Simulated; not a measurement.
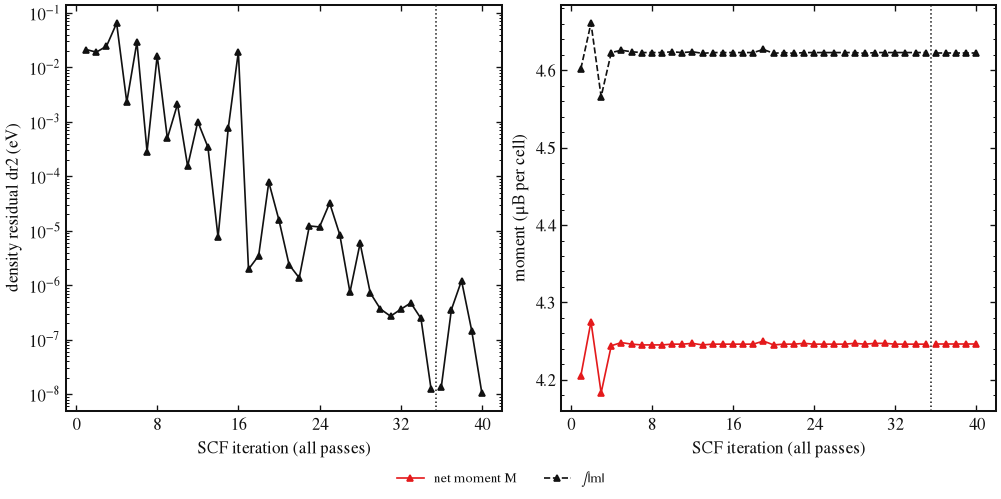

The plot shows the SCF iterations of a calculation: density residual dr2, magnetic moments. The dotted line parts a first SCF on fewer bands from the closing SCF on all bands, which starts from the first one's density. The run starts from the density of an earlier run. dr2 is the charge part; the magnetisation has a residual of its own.

PrBi2Au (P4/nmm, 8 atoms in the cell); DFT, PAW plane waves, PBE; cutoff 420 eV, 5×5×3 k-mesh, Fermi–Dirac smearing of 0.1 eV, collinear spins.

### How did this run end?

It converged, after 40 iterations in all. There are 2 passes, of 35 and 5 iterations. In pass 1 (steps counted along the axis), the residual falls unevenly and jumps up by a factor of two or more 11 times on the way down, most sharply at step 15 (by a factor of about 100). The program keeps the magnetisation out of the quasi-Newton mixer until iteration 14 and then restarts the mixer with it. The state reached needn't be the lowest one.

### Read the residual at the first and at the last step drawn.

It starts near 0.02 and ends near 10⁻⁸ eV.

### What happens to the magnetisation?

The net moment stays near 4.2 μB per cell. ∫|m| ends at 4.6 μB.

The run behind this (8 atoms in its input) took 5.7 min (wall time) on one thread (processor not recorded). The program was a development build.
